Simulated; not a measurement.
The calculation's input:

```
crystal:
  lattice:
    - [5.56, 0.0, 0.0]
    - [0.0, 5.56, 0.0]
    - [0.0, 0.0, 5.56]
  atoms:
    - { symbol: Zr, position: [0.25, 0.0, 0.5] }
    - { symbol: Zr, position: [0.5, 0.75, 0.0] }
    - { symbol: Zr, position: [0.75, 0.0, 0.5] }
    - { symbol: Zr, position: [0.5, 0.25, 0.0] }
    - { symbol: Zr, position: [0.0, 0.5, 0.75] }
    - { symbol: Zr, position: [0.0, 0.5, 0.25] }
    - { symbol: Hg, position: [0.0, 0.0, 0.0] }
    - { symbol: Hg, position: [0.5, 0.5, 0.5] }
basis:
  ecutwfc: 420
  fft_grid_basis: typed
kpoints:
  mp_grid: { grid: [6, 6, 6] }
hamiltonian:
  xc: pbe
  pseudopotentials: { kind: paw }
scf:
  occupations: { method: gaussian, width: 0.05 }
  n_extra_bands: 8
output:
  forces: true
  stress: false
  eigenvalues: true
  bader: false
  write_density: false
  volumetric_format: npy
  band_densities:
    - { e_range: [-0.25, 0.25] }
    - { e_range: [-1.2, 0.0] }
    - { e_range: [0.0, 1.2] }
    - { e_range: [-3.57, -2.37] }
    - { e_range: [-2.37, -1.18] }
    - { e_range: [-7.45, -5.26] }
    - { e_range: [-27.35, -25.59] }
  dos:
    e_range: [-30, 8]
    de: 0.02
    method: { smearing: { sigma: 0.03, scheme: gaussian } }
    projected: { site_lists: { Hg: [Hg], Zr: [Zr] } }
checkpoint:
  read: start.run
  write: ck
  compress: false
  write_wavefunctions: false
  write_every: 100000
```

Run with:

```sh
dft run input.yaml --threads 2 --pin off --max-ram 4096MiB --backend cpu --events-out ev --progress --plain --runs-dir out
```

The picture shows the conventional cell (a = 5.56 Å, b = 5.56 Å, c = 5.56 Å, α = 90.00°, β = 90.00°, γ = 90.00°).

Space group Pm-3n; the calculation finds a residual pressure of about 2 GPa at this fixed cell. Spin-orbit coupling, left out here, splits and shifts the levels of such heavy elements, by tenths of an eV up to several eV.

Computed with DFT PBE, scalar-relativistic, plane waves, PAW.

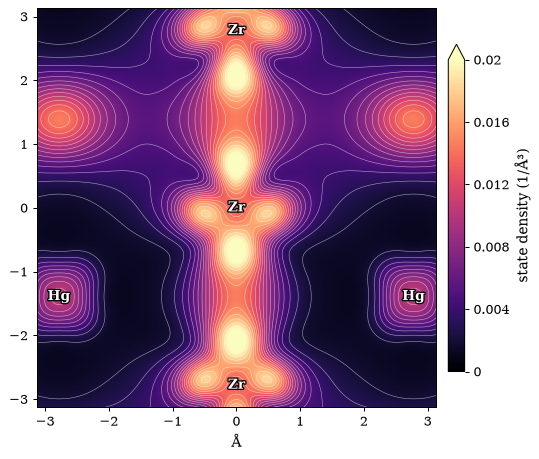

Zr₃Hg. Density of the Kohn–Sham states from −0.25 to +0.25 eV about the Fermi level (the states at the Fermi level), scaled to one electron a cell: a map on the (010) plane of the conventional cell.

In a PAW calculation such maps are meaningful between the atoms, not at the nuclei.

> What is the character of these states?

Projected on a minimal set of atomic orbitals (Löwdin), they are Zr 4d (90 %).
In space (atomic cells sized by Bader volumes) the density divides as Zr about 85 % and Hg about 15 %.

Of two timed runs behind this (inputs of 8 atoms), the shorter took 14 s of wall time and the longer 47 s, on 2 threads of Intel Xeon at 2.7 GHz. The hosts were shared, and the program was a development build.
